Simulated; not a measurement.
System: Al.

```
CELL_PARAMETERS angstrom
-2.80112 0.00000 0.00000
0.00000 -4.85168 0.00000
0.18386 0.00000 9.19283
ATOMIC_POSITIONS crystal
Al 0.50000 0.50000 0.00000
Al 0.00000 0.00000 0.00000
Al 0.00000 0.66667 0.25000
Al 0.50000 0.16667 0.25000
Al 0.50000 0.50000 0.50000
Al 0.00000 0.00000 0.50000
Al 0.50000 0.83333 0.75000
Al 0.00000 0.33333 0.75000
```

Space group C2/c; a cell that goes back to a database of computed crystals (as listed there, or changed since), not necessarily the ambient phase.

Method: DFT PBEsol+D3(BJ), scalar-relativistic, plane waves, PAW.

### What will maps of the valence pseudo-density and electron localisation function show?

Al–Al (2.80 Å): ρ at the midpoint is about 0.22 e/Å³; the ELF peaks at about 0.65 between the atoms.

### Does the calculation make it a metal, or give it a gap?

It is metallic or semimetallic at this level of theory: no gap opens.

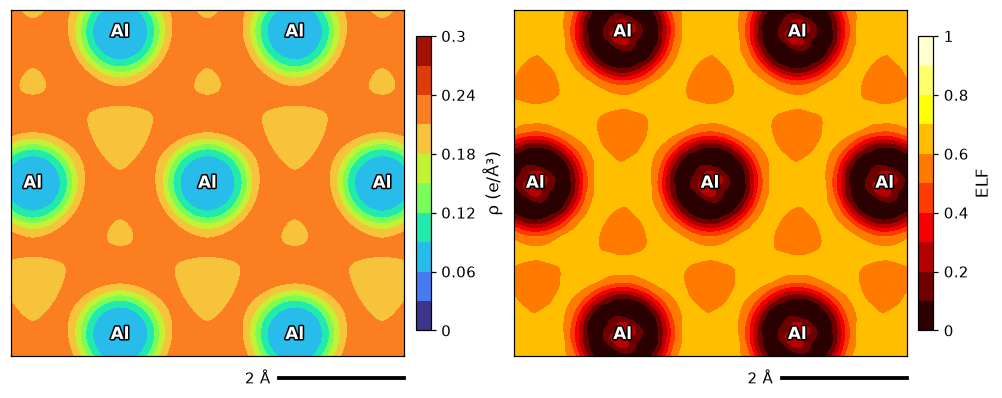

Computed valence pseudo-density and electron localisation function on the (001) plane of the conventional cell, in this order. 

In a PAW calculation such maps are meaningful between the atoms, not at the nuclei.

The PBEsol+D3(BJ) relaxation behind this (4 atoms in its input) took 75 s (wall time) on one thread of Arm Neoverse V2, with a peak memory of 1 GiB. Launch command: `dft run input.yaml --threads 1 --pin off --max-ram 2560MiB --backend cpu --events-out ev --progress --plain --runs-dir out`. The host was shared, and the program was a development build.
